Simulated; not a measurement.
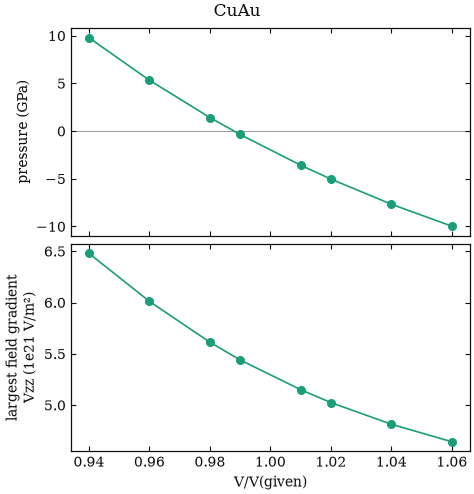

Plotted: pressure and largest field gradient Vzz against V/V(given) for CuAu, space group P4/mmm (No. 123).

Cell as given: a = 2.800 Å, b = 2.800 Å, c = 3.670 Å, α = 90.00°, β = 90.00°, γ = 90.00°; 2 atoms.

Computed with an electronic-structure code: periodic Kohn-Sham DFT of a crystal at fixed atoms, scaled to the stated factor times the given cell; pressure positive in compression. Level: PBEsol, no spin-orbit coupling.

method all-electron PAW; relativity scalar; k mesh 13×13×10; occupations Fermi–Dirac; smearing width 0.05 eV; nucleus Gaussian.

V(given) is 14.39 Å³/atom.

Question: What does the pressure do across the range?

Answer: It falls from 9.8 GPa at V/V(given) 0.94 to −10.0 GPa at 1.06, and changes sign near 0.99.

Question: Read off the course of the largest field gradient Vzz.

Answer: It falls from 6.479 1e21 V/m² at V/V(given) 0.94 to 4.643 1e21 V/m² at 1.06.

Question: What does the calculation give for the volume at zero pressure from a fit of the pressures?

Answer: 14.2 Å³/atom.

Question: What does the calculation give for the bulk modulus from that fit?

Answer: 172 GPa.

Keep in mind: field gradient without spin-orbit coupling on heavy atoms; no gap: field gradients move with the k mesh; no spin-orbit coupling on heavy atoms; the atomic fractions, and in a volume scan the shape, are frozen while scaling, which makes layered, chain and framework solids too stiff.

Time and hardware: 8 timed runs behind this (inputs of 2 atoms) took 18 to 33 s of wall time each (median 20 s), on one thread of Arm Neoverse V2 or Intel Xeon Platinum 8488C (Sapphire Rapids). Launch command: `dft run input.yaml --threads 1 --pin off --max-ram 3072MiB --backend cpu --events-out ev --progress --plain --runs-dir out`. The hosts were shared, and the program was a development build.
